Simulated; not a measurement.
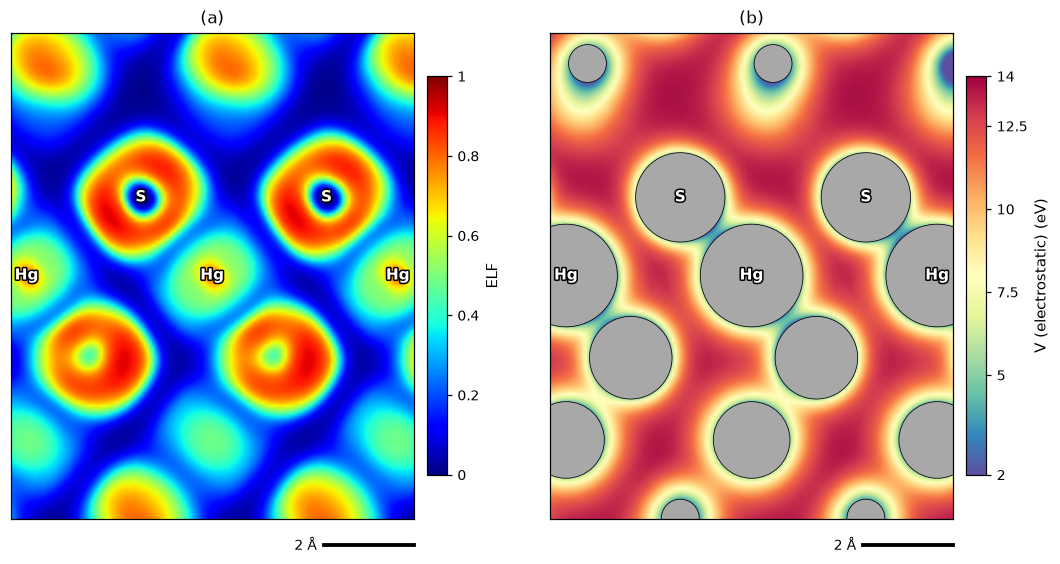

Figure. HgS. (a) ELF; (b) electrostatic potential energy of an electron on the (011) plane of the conventional cell. Grey discs cover the atomic cores in the potential map.

Space group P3₂21.

Computed with an electronic-structure code, DFT PBE, plane waves, PAW.

Core electrons are frozen (PAW), and the valence fields are smoothed inside the atomic spheres.

Input

```
crystal:
  lattice:
    - [4.145, 0.0, 0.0]
    - [-2.0725, 3.5896753, 0.0]
    - [0.0, 0.0, 9.496]
  atoms:
    - { symbol: Hg, position: [0.7198000000000001, 0.0, 0.6666666670176916] }
    - { symbol: Hg, position: [-1.3093107789662586e-10, 0.7197999997381379, 0.33333333298230833] }
    - { symbol: Hg, position: [0.28020000013093105, 0.2802000002618621, 0.0] }
    - { symbol: S, position: [0.48890000000000006, 0.0, 0.16666666701769164] }
    - { symbol: S, position: [-5.80832519453992e-10, 0.488899998838335, 0.8333333329823084] }
    - { symbol: S, position: [0.5111000005808325, 0.511100001161665, 0.5] }
kpoints:
  mp_grid:
    grid: [5, 5, 2]
hamiltonian:
  xc: pbe
scf:
  occupations:
    method: fermi_dirac
    width: 0.02
output:
  write_density: true
  write_potential: true
  volumetric_format: npy
  elf: true
  dos:
    de: 0.05
    method:
      smearing:
        sigma: 0.15
    projected: true
  eigenvalues: true
```

Run with:

```sh
python run_scf.py
```

Below, planes, directions and counts refer to the conventional cell (a = 4.15 Å, b = 4.15 Å, c = 9.50 Å, α = 90.00°, β = 90.00°, γ = 120.00°).

**Describe what can be read from this map.**

- The section cuts through Hg and S sites.
- Atoms just off the plane (Hg, 0.8 Å away and S, 0.4 Å away) can leave unmarked features too.
- Hg–S (2.37 Å): the ELF peaks at about 0.85 in the valence shell of S, 0.8 Å from its nucleus, and is about 0.40 at the midpoint.
- The ELF also peaks beside S, away from the bonds: lone-pair regions.
- The features right at Hg lie inside the PAW spheres, where the map follows smoothed inner orbitals and isn't to be read closely.
- Outside the cores the potential energy rises away from the atoms and is highest about 2.3 Å from the nearest atoms; its zero is arbitrary.

**Metal or insulator at this level of theory?**

It is gapped, with a Kohn–Sham gap of 1.4 eV on the k-point mesh (the band edges may lie off the mesh, which would make the gap smaller).

Cost: the run behind this (6 atoms in its input) took 4.7 s (wall time) on one thread of Arm Neoverse V2. The host was shared, so the time is rough. The program was a development build.
